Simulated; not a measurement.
# CsAu: phonon calculation

CsAu (Pm-3m, 2 atoms in the cell), computed with DFT, r2SCAN, PAW with the program's default frozen-core files, scalar-relativistic; harmonic phonons by finite displacements, no spin polarisation.

The structure derives from an entry of the Crystallography Open Database. It belongs to a series of runs on one base structure; here: zone-centre phonons by PAW under 4 GPa. Figures and captions count atoms from 1; the log counts them from 0 in places.

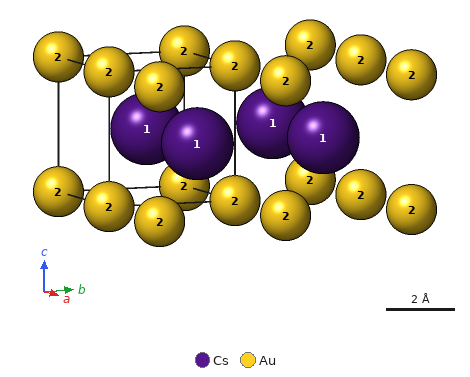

Figure 1. The structure as given in the input (spheres-only view of the cell of the calculation, repeated 2 × 2 × 1, seen slightly off an axis; atoms are numbered from 1 in the order of the input).

Input
```yaml
crystal:
  lattice:
    - [4.02569691354, 0.0, 0.0]
    - [0.0, 4.02569691354, 0.0]
    - [0.0, 0.0, 4.02569691354]
  atoms:
    - { symbol: Cs, position: [0.5, 0.5, 0.5] }
    - { symbol: Au, position: [0.0, 0.0, 0.0] }
kpoints:
  mp_grid: { grid: [6, 6, 6] }
scf:
  occupations: { method: fixed }
hamiltonian:
  xc: r2scan
  pseudopotentials: { kind: paw }
phonons:
  supercell: [1, 1, 1]
```

Command:
```bash
dft run input.yaml --threads 1 --pin off --max-ram 3072MiB --backend cpu --events-out ev --progress --plain --runs-dir out
```

Log
```
Engine: dft, x86_64-unknown-linux-gnu
Pseudopotentials: kind: paw
Pseudopotential: Cs, paw, valence charge 9, recommended cutoff 500 eV (meta_gga), Cs.paw
Pseudopotential: Au, paw, valence charge 19, recommended cutoff 500 eV (meta_gga), Au.paw
Functional definition: r2SCAN
  parameter k0 = 0.174
  parameter k1 = 0.065
  parameter a1 = 4.9479
  exchange = r2scan_x(k0 = k0, k1 = k1, a1 = a1)
  correlation = r2scan_c
Crystal: 2 atoms, lattice volume = 65.241 Å³
Basis set: ecut = 500 eV, 1647 PW (Γ), exchange–correlation on 180×180×180 points (216 copies of the dense FFT grid, shifted against one another)
Bands: 18, of which v1, the nominal top of the filled ones, is band 14 counted from 1 (13 counted from 0)
Symmetry: 48 space group operations
k-points: 20 of 216
Non-local potential: Cs, projectors of the file, l = 0: 3, l = 1: 2, l = 2: 2, l = 3: 2
Non-local potential: Au, projectors of the file, l = 0: 3, l = 1: 2, l = 2: 2, l = 3: 1
PAW form: soft (Blöchl's): semilocal exchange-correlation on the pseudo side does not see the compensation charge
PAW frozen core: Cs, regenerated for the run's functional (the file was generated under x = pbe(κ = 0.804, μ = 0.2195149727645171), c = pbe(β = 0.06672455060314922))
PAW frozen core: Au, regenerated for the run's functional (the file was generated under x = pbe(κ = 0.804, μ = 0.2195149727645171), c = pbe(β = 0.06672455060314922))
PAW one-centre angular grid: Cs, 302 points (default); XC on 160 Gauss nodes
PAW one-centre angular grid: Au, 590 points (default); XC on 160 Gauss nodes
Initial density: superposition of atomic densities (neutral atoms: chi_scale 0, normalization atom), corrected by the library's trained network
Initial wavefunctions: pseudopotential atomic-orbital guess
Functional: x = r2scan, c = r2scan; τ floored in thin density (d = 2e-4 eV/Å³)
SCF iter   1: F=—  HF=-18850.018294 eV  |F-HF|=—  |Δ(HF+E_count)|=         —  Δρ=9.25e-3  dr2=9.74e-2  dr2_τ=3.14e-2  ethr=1.77e-3  ⟨swp⟩=4.2  Hψ=1561  notcnv=0  defer=35
preconditioner: auto → Resta (q_TF=auto, 2.370 Å⁻¹)  ε∞=5.4  [insulator: Δε(μ)=1.175 eV  Ē_g=9.270 eV  n_scr=18 (ndim 8)  ℏωp=19.5 eV  f_vac=0.000  ε∞_Penn≈5.4]
SCF iter   2: F=—  HF=-18850.019337 eV  |F-HF|=—  |Δ(HF+E_count)|=   1.04e-3  Δρ=2.93e-3  dr2=9.19e-3  dr2_τ=2.38e-3  ethr=3.48e-4  ⟨swp⟩=2.2  Hψ=675  notcnv=0  defer=38
SCF iter   3: F=—  HF=-18850.017728 eV  |F-HF|=—  |Δ(HF+E_count)|=   1.61e-3  Δρ=1.36e-3  dr2=1.51e-3  dr2_τ=1.15e-4  ethr=3.28e-5  ⟨swp⟩=2.5  Hψ=542  notcnv=0  defer=39
SCF iter   4: F=—  HF=-18850.017526 eV  |F-HF|=—  |Δ(HF+E_count)|=   2.02e-4  Δρ=2.65e-4  dr2=4.84e-5  dr2_τ=2.98e-6  ethr=5.38e-6  ⟨swp⟩=2.7  Hψ=606  notcnv=0  defer=39
SCF iter   5: F=—  HF=-18850.017544 eV  |F-HF|=—  |Δ(HF+E_count)|=   1.81e-5  Δρ=4.77e-5  dr2=1.38e-6  dr2_τ=6.00e-8  ethr=1.73e-7  ⟨swp⟩=2.0  Hψ=582  notcnv=0  defer=30
SCF iter   6: F=—  HF=-18850.017535 eV  |F-HF|=—  |Δ(HF+E_count)|=   8.99e-6  Δρ=9.23e-6  dr2=5.98e-8  dr2_τ=1.91e-9  ethr=4.93e-9  ⟨swp⟩=2.0  Hψ=552  notcnv=0  defer=3
SCF iter   7: F=—  HF=-18850.017535 eV  |F-HF|=—  |Δ(HF+E_count)|=   6.09e-8  Δρ=2.65e-6  dr2=3.89e-9  dr2_τ=8.37e-10  ethr=2.14e-10  ⟨swp⟩=2.0  Hψ=551  notcnv=0  defer=3
SCF iter   8: F=—  HF=-18850.017535 eV  |F-HF|=—  |Δ(HF+E_count)|=  8.29e-10  Δρ=6.43e-7  dr2=3.45e-10  dr2_τ=5.58e-11  ethr=1.39e-11  ⟨swp⟩=2.1  Hψ=613  notcnv=0  defer=3
SCF iter   9: F=-18850.017535 eV  HF=-18850.017535 eV  |F-HF|=1.82e-11  |Δ(HF+E_count)|=  2.91e-11  Δρ=1.45e-7  dr2=1.61e-11  dr2_τ=6.16e-13  ethr=1.00e-12  ⟨swp⟩=7.2  Hψ=1804  notcnv=0
SCF 1 converged in 9 iterations: F = -18850.017535 eV  dr2 = 1.61e-11
  greatest PAW one-centre occupation: 1.002 electrons in one spin orbital (limit 2), on the Au atom at site 1 (counted from 0), in its partial waves of l = 0
Initial density: handed on by an earlier stage of this run
Initial wavefunctions: those handed on with the density
iter 1 solved again at ethr=1.00e-12 eV; its pass at ethr=3.10e-3 eV (dr2=1.60e-11 eV) is discarded
SCF iter   1: F=—  HF=-18850.017535 eV  |F-HF|=—  |Δ(HF+E_count)|=         —  Δρ=1.44e-7  dr2=1.60e-11  dr2_τ=6.11e-13  ethr=1.00e-12  ⟨swp⟩=1.2  Hψ=1525  notcnv=0
preconditioner: auto → Resta (q_TF=auto, 2.370 Å⁻¹)  ε∞=5.6  [insulator: Δε(μ)=1.086 eV  Ē_g=9.138 eV  n_scr=18 (ndim 8)  ℏωp=19.5 eV  f_vac=0.000  ε∞_Penn≈5.6]
SCF iter   2: F=-18850.017535 eV  HF=-18850.017535 eV  |F-HF|=0.00e0  |Δ(HF+E_count)|=    0.00e0  Δρ=4.53e-8  dr2=1.59e-12  dr2_τ=3.23e-13  ethr=1.00e-12  ⟨swp⟩=4.0  Hψ=1108  notcnv=0
SCF 2 converged in 2 iterations: F = -18850.017535 eV  dr2 = 1.59e-12
Symmetry: 6 space group operations
k-points: 32 of 216 (time reversal used)
iter 1 solved again at ethr=2.26e-7 eV; its pass at ethr=3.10e-3 eV (dr2=6.33e-5 eV) is discarded
SCF iter   1: F=—  HF=-18850.017535 eV  |F-HF|=—  |Δ(HF+E_count)|=         —  Δρ=3.41e-5  dr2=1.49e-6  dr2_τ=7.11e-8  ethr=2.26e-7  ⟨swp⟩=3.0  Hψ=3010  notcnv=0  defer=50
SCF iter   2: F=—  HF=-18850.017529 eV  |F-HF|=—  |Δ(HF+E_count)|=   5.91e-6  Δρ=1.06e-5  dr2=7.54e-8  dr2_τ=4.34e-8  ethr=5.31e-9  ⟨swp⟩=2.0  Hψ=771  notcnv=0  defer=33
SCF iter   3: F=—  HF=-18850.017530 eV  |F-HF|=—  |Δ(HF+E_count)|=   1.59e-7  Δρ=4.58e-6  dr2=1.51e-8  dr2_τ=1.77e-9  ethr=2.69e-10  ⟨swp⟩=2.4  Hψ=797  notcnv=0  defer=33
SCF iter   4: F=—  HF=-18850.017530 eV  |F-HF|=—  |Δ(HF+E_count)|=   2.13e-8  Δρ=1.32e-6  dr2=9.64e-10  dr2_τ=1.31e-10  ethr=5.39e-11  ⟨swp⟩=2.1  Hψ=865  notcnv=0  defer=32
SCF iter   5: F=—  HF=-18850.017530 eV  |F-HF|=—  |Δ(HF+E_count)|=  8.99e-10  Δρ=2.01e-7  dr2=2.86e-11  dr2_τ=3.80e-12  ethr=3.44e-12  ⟨swp⟩=2.1  Hψ=854  notcnv=0  defer=32
SCF iter   6: F=-18850.017530 eV  HF=-18850.017530 eV  |F-HF|=1.09e-11  |Δ(HF+E_count)|=  2.18e-11  Δρ=5.86e-8  dr2=2.45e-12  dr2_τ=4.13e-13  ethr=1.00e-12  ⟨swp⟩=5.9  Hψ=2603  notcnv=0
SCF 3 converged in 6 iterations: F = -18850.017530 eV  dr2 = 2.45e-12
iter 1 solved again at ethr=8.04e-9 eV; its pass at ethr=3.10e-3 eV (dr2=2.25e-6 eV) is discarded
SCF iter   1: F=—  HF=-18850.017528 eV  |F-HF|=—  |Δ(HF+E_count)|=         —  Δρ=3.32e-5  dr2=1.40e-6  dr2_τ=6.28e-8  ethr=8.04e-9  ⟨swp⟩=3.0  Hψ=3062  notcnv=0  defer=48
SCF iter   2: F=—  HF=-18850.017529 eV  |F-HF|=—  |Δ(HF+E_count)|=   8.81e-7  Δρ=1.10e-5  dr2=8.80e-8  dr2_τ=3.49e-8  ethr=5.02e-9  ⟨swp⟩=2.1  Hψ=764  notcnv=0  defer=49
SCF iter   3: F=—  HF=-18850.017530 eV  |F-HF|=—  |Δ(HF+E_count)|=   1.58e-7  Δρ=4.27e-6  dr2=1.34e-8  dr2_τ=1.43e-9  ethr=3.14e-10  ⟨swp⟩=2.1  Hψ=821  notcnv=0  defer=49
SCF iter   4: F=—  HF=-18850.017530 eV  |F-HF|=—  |Δ(HF+E_count)|=   1.81e-8  Δρ=1.01e-6  dr2=4.90e-10  dr2_τ=9.26e-11  ethr=4.79e-11  ⟨swp⟩=2.1  Hψ=863  notcnv=0  defer=49
SCF iter   5: F=—  HF=-18850.017530 eV  |F-HF|=—  |Δ(HF+E_count)|=  5.38e-10  Δρ=2.02e-7  dr2=2.24e-11  dr2_τ=2.02e-12  ethr=1.75e-12  ⟨swp⟩=2.1  Hψ=882  notcnv=0  defer=49
SCF iter   6: F=-18850.017530 eV  HF=-18850.017530 eV  |F-HF|=3.64e-12  |Δ(HF+E_count)|=  2.55e-11  Δρ=3.59e-8  dr2=9.03e-13  dr2_τ=2.66e-14  ethr=1.00e-12  ⟨swp⟩=5.6  Hψ=2389  notcnv=0
SCF 4 converged in 6 iterations: F = -18850.017530 eV  dr2 = 9.03e-13
SCF converged after 2 iterations
Free energy (F): -18850.017535 eV
Harris-Foulkes:  -18850.017535 eV  (|F-HF|=0.00e0)
Internal energy: -18850.017535 eV  (E = F + TS)
E sigma→0 (E₀):  -18850.017535 eV
Fermi energy:    9.155717 eV
--- Per-component energies (eV) ---
  E_band       = -425.389017
  E_kinetic    = 754.633808
  E_local      = -3067.285560  (includes V_loc(G=0)·N_el)
  E_nonlocal   = 103.501866
  E_hartree    = 1300.523268
  E_xc         = -382.753427
  E_vxc        = -448.429795  (∫ρ·V_xc dr)
  E_paw        = -14825.113828  (= ΣΔE_a)
  E_vpaw       = -397.367601  (= ΣTr[D̂ρ^β])
  E_aug_tail   = 0.000738  (compensation charges beyond the density's cutoff)
  E_vtau       = 28.511011  (kinetic-family band-sum trace: ∫τ·v_τ [+ j·A + Jᵃ·Aᵃ] dr)
  E_ewald      = -2733.397956
  E_core_change = -0.126444  (= ΣΔE_core)
  E_smearing   = -0.000000  (= −TS)
  E_closure    = -0.000000  (closes the sum)
  Σ components = -18850.017535   (vs F -18850.017535, Δ=0.00e0)
--- Forces (eV/Å), atoms counted from 1 ---
  atom   1  Cs     0.00000000    -0.00000000     0.00000000
  atom   2  Au     0.00000000    -0.00000000     0.00000000
  max |Σ_I F_I| component: 2.13e-29 eV/Å
--- Band table (eV; the first three rows and the last of 20) ---
  k-point 0: bands = ["-96.8945", "-47.7644", "-47.7644", "-47.7644", "-13.1549", "0.7840", "0.7840", "0.7840", "5.6709", "5.8911", "5.8911", "6.4915", "6.4915", "6.4915", "13.4240", "13.4240", "16.5738", "16.5738"]
  k-point 1: bands = ["-96.8945", "-47.7647", "-47.7644", "-47.7644", "-13.1278", "0.3848", "0.7974", "0.7974", "5.9253", "6.0616", "6.1864", "6.5022", "6.5115", "6.5115", "13.3066", "13.3752", "15.5519", "15.5519"]
  k-point 2: bands = ["-96.8944", "-47.7654", "-47.7643", "-47.7643", "-13.0725", "-0.2686", "0.8238", "0.8238", "5.9957", "6.3882", "6.5239", "6.5587", "6.5587", "7.3446", "11.6378", "13.2706", "14.3718", "14.3718"]
  k-point 19: bands = ["-96.8944", "-47.7655", "-47.7655", "-47.7655", "-12.8541", "-0.0628", "-0.0628", "-0.0628", "6.6499", "6.6499", "6.6499", "6.8172", "6.8172", "9.1557", "10.4837", "10.4837", "10.4837", "19.9187"]
--- Phonons: 2 displaced members + reference (amplitude 0.0025 Å, Σ member SCF iterations 12) ---
  symmetry images taken by strict's conditions (phonons.symmetry_images: auto; settled by no image being taken that strict refuses)
  ASR residual: 8.591e-4 → 0.000e0 eV/Å²; symmetrization residual: 5.153e-4 eV/Å²
  largest component of a force at the reference: 2.1e-29 eV/Å
  ASR residual per site (eV/Å²): 8.59e-4 5.99e-4
  Γ frequencies (cm⁻¹): 0.00 0.00 0.00 80.56 80.56 80.56
  density of states and harmonic sums: on the 15×15×15 q-mesh, interpolated from the force constants of a 1×1×1 supercell (no non-analytic term)
  largest difference from the sums on the solved wave vectors: F 7.64e-1 eV, S 1.02e-3 and C_V 2.58e-4 eV/K
  zero-point energy: 0.020689 eV/cell   skipped modes (ω ≤ 0): 3   left out of the sums: 1.48e-4 of the cell's modes: C_V's classical limit lies that fraction below 3 k_B per atom; for a crystal, a wire or a layer, F and S can be off by more, and a phonons.interpolated_qmesh denser along its periods is the remedy for the sampling
```

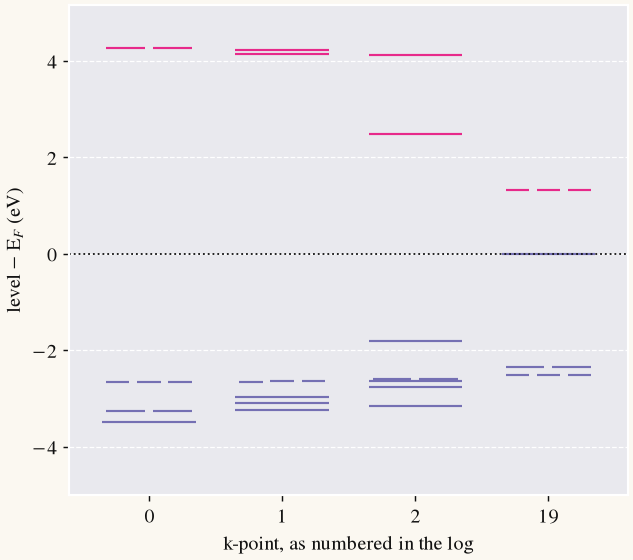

Figure 2. Kohn–Sham levels near the Fermi level (dotted) at the few k-points that the log prints; levels within 0.02 eV of each other stand side by side. Among these points the highest filled and lowest empty levels are 1.33 eV apart; the gap on the full mesh, 1.09 eV, has an edge at a point that isn't printed.

Summary

```tsv
quantity	value
outcome	converged
space group (tolerance 0.01 Å)	Pm-3m (221)
electrons treated	28
free energy	−18850.0175 eV
Fermi energy	9.156 eV
gap on the k-point mesh	1.09 eV
largest force (length of the vector)	under 0.001 eV/Å
hardware	1 thread of Intel Xeon (Granite Rapids), 64 GiB of memory available, shared host
wall time	12 s
peak memory	0.78 GiB
```

Remarks

Spin–orbit coupling is left out, which matters for Au.
